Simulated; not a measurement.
System: Bi (space group Im-3m).

Calculation: plane-wave DFT, no spin polarisation; energies at scaled volumes of the given cell, shape and fractions fixed, counted from the fit's minimum, third-order Birch-Murnaghan fit. All runs: no spin polarisation.

k mesh 9×9×9; occupations Fermi–Dirac; smearing width 0.05 eV; potentials built-in PAW.

Settings that differ: r2SCAN + D3(BJ): density cutoff 2000 eV, wave cutoff 500 eV; PBE: density cutoff 1680 eV, wave cutoff 420 eV.

What does the calculation give for the energy against volume, with one curve for each functional? The cases: r2SCAN + D3(BJ); PBE.

The fitted equilibrium volumes, smallest first, are r2SCAN + D3(BJ) 30.465, PBE 31.615 Å³/atom. The fitted bulk moduli, smallest first, are PBE 52.7, r2SCAN + D3(BJ) 59.4 GPa.

r2SCAN + D3(BJ):
```json
{"volume (Å³/atom)": "29.25", "energy (meV/atom)": "9.60"}
{"volume (Å³/atom)": "29.87", "energy (meV/atom)": "2.23"}
{"volume (Å³/atom)": "30.49", "energy (meV/atom)": "0.00"}
{"volume (Å³/atom)": "31.12", "energy (meV/atom)": "2.48"}
{"volume (Å³/atom)": "31.74", "energy (meV/atom)": "9.23"}
{"volume (Å³/atom)": "32.36", "energy (meV/atom)": "19.82"}
{"volume (Å³/atom)": "32.98", "energy (meV/atom)": "33.83"}
```

PBE:
```json
{"volume (Å³/atom)": "29.25", "energy (meV/atom)": "33.55"}
{"volume (Å³/atom)": "29.87", "energy (meV/atom)": "17.56"}
{"volume (Å³/atom)": "30.49", "energy (meV/atom)": "6.98"}
{"volume (Å³/atom)": "31.12", "energy (meV/atom)": "1.31"}
{"volume (Å³/atom)": "31.74", "energy (meV/atom)": "0.08"}
{"volume (Å³/atom)": "32.36", "energy (meV/atom)": "2.80"}
{"volume (Å³/atom)": "32.98", "energy (meV/atom)": "9.01"}
```

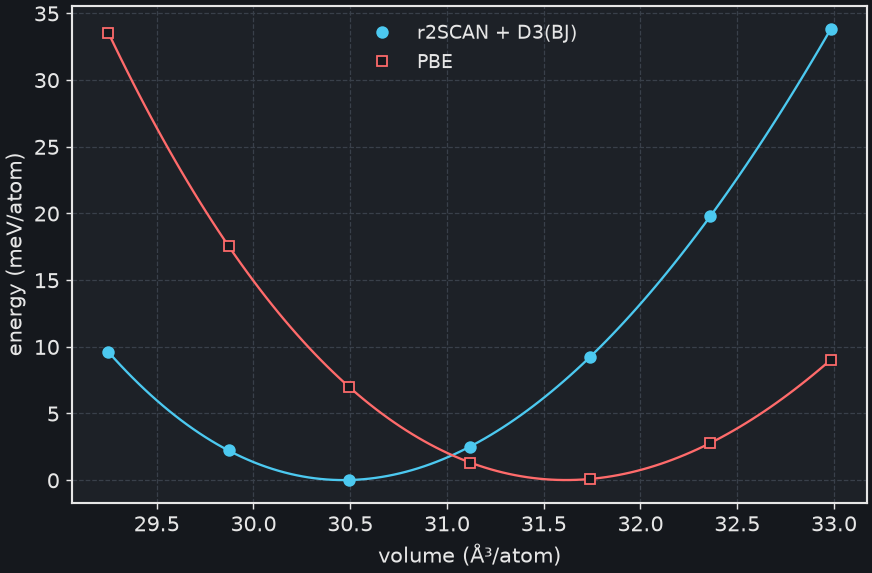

Caveats: spin-orbit coupling left out, heavy elements.

Wall time of the runs: PBE single point (7 runs), 0.34 to 0.46 s each; r2SCAN+D3(BJ) single point (7 runs), 0.8 to 1 s each; PBE equation of state, 2.7 s; r2SCAN+D3(BJ) equation of state, 6.4 s. They ran on 2 threads of AMD EPYC 9B14 (Zen 4). This isn't a like-for-like benchmark. The hosts were shared, and the program was a development build.
